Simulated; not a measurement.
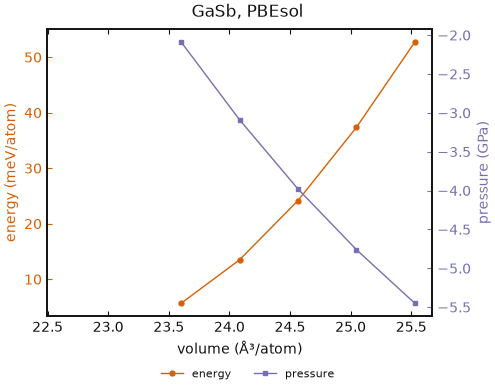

The picture above shows the energy and pressure against volume for GaSb, space group Immm (No. 71).

Cell as given: a = 4.236 Å, b = 4.236 Å, c = 4.236 Å, α = 136.91°, β = 101.69°, γ = 93.85°; 2 atoms.

Method: all-electron LAPW DFT, no spin polarisation; energies at scaled volumes of the given cell, shape and fractions fixed, counted from the fit's minimum, third-order Birch-Murnaghan fit. Level: PBEsol.

```csv
setting,value
k mesh,10×10×10
occupations,Fermi–Dirac
smearing width,0.05 eV
potentials,"all electron LAPW, scalar relativistic"
program settings,basis error eV/atom 0.001
```

The points at volume 22.64 Å³/atom and 23.12 Å³/atom are left out of the plot. What values does the calculation give there?

```
volume (Å³/atom)  energy (meV/atom)  pressure (GPa)
           22.64               0.14            0.35
           23.12               1.07           -0.94
```

Note: the atomic fractions, and in a volume scan the shape, are frozen while scaling, which makes layered, chain and framework solids too stiff.

The PBEsol equation of state behind this (2 atoms in its input) took 2.4 min on one thread of Intel Xeon Platinum 8559C (Emerald Rapids). The host was shared, so the time is rough. The program was a development build.
